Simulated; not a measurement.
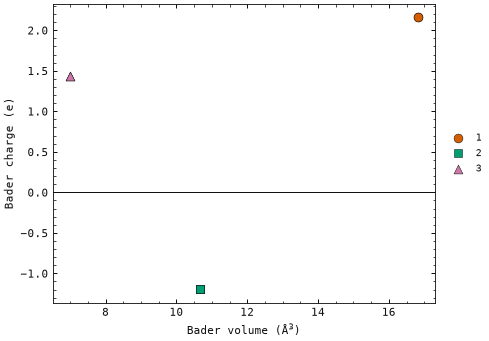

Bader charges of the atoms (positive: electrons lost), against the volumes of their basins.

Calculation on LaNiO₃, space group R-3c (No. 167), 10 atoms in the cell; a = 5.37 Å, b = 5.37 Å, c = 5.37 Å, α = 60.86°, β = 60.86°, γ = 60.86°.

Computed with an electronic-structure code: DFT with r2SCAN, PAW plane waves, U = 7.22 eV, J = 0.73 eV on Ni d, spin-polarised, 4×4×4 k mesh, 500 eV cutoff, Fermi-Dirac smearing of 0.1 eV.

Question: Which number is which element?

Answer: 1 is La; 2 is O; 3 is Ni. The Bader charges are La +2.16 e, Ni +1.43 e and O −1.20 e.

This magnetic state lies 121 meV an atom above the lowest one found. The cell is at 11 GPa in this functional.

Run time: the run behind this (10 atoms in its input) took 66 s of wall time on 2 threads (processor not recorded). The program was a development build.
